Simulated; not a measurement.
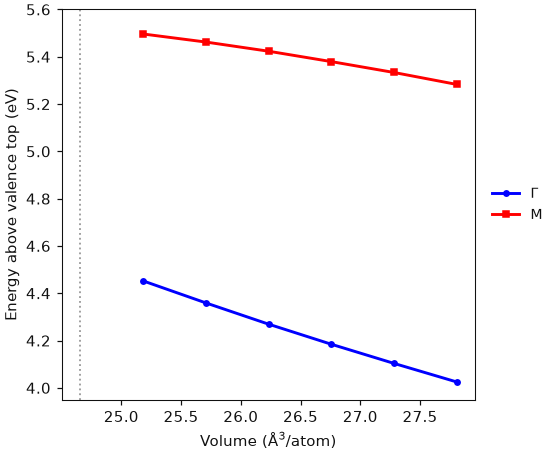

Lowest conduction level at each named k point, counted from the valence-band top at Γ. One run is left out (dotted line).

System: CdI2-type MgBr₂, space group P-3m1 (No. 164), 3 atoms in the cell. The cell is scaled at fixed shape and fractional positions. At 26.23 Å³/atom, a = 3.810 Å, c = 6.260 Å (hexagonal axes). Method: PBE, built-in PAW, no spin polarisation, no spin-orbit coupling, 8×8×5 k mesh, 420 eV cutoff.

```csv
volume,Γ (eV),M (eV)
25.18 Å³/atom,4.45,5.50
25.71 Å³/atom,4.36,5.46
26.23 Å³/atom,4.27,5.42
26.76 Å³/atom,4.18,5.38
27.28 Å³/atom,4.10,5.33
27.81 Å³/atom,4.03,5.28
```

**What does the missing run, at 24.66 Å³/atom, give?**

Fits through the other points against the logarithm of the volume give 4.54 eV at Γ and 5.55 eV at M (straight lines). The run itself gives 4.55 and 5.53 eV, within 0.02 eV of the estimates.

The cell's inner coordinates are idealised or old. Spin-orbit coupling is left out, which matters for Br. LDA, GGA and most meta-GGA functionals understate gaps. This functional lacks dispersion, which binds the layers, so the pressure across them comes out too large. The mesh misses K and H, where a smaller gap can lie.

Run times: 7 timed runs behind this (PBE single point; inputs of 3 atoms) took 1.5 to 2 s of wall time each (median 1.5 s), on 2 threads of Arm Neoverse V1. Launch command: `dft run input.yaml --threads 2 --pin off --max-ram 5120MiB --backend cpu --events-out ev --progress --plain --runs-dir out`. The hosts were shared, so the times are rough. The program was a development build.
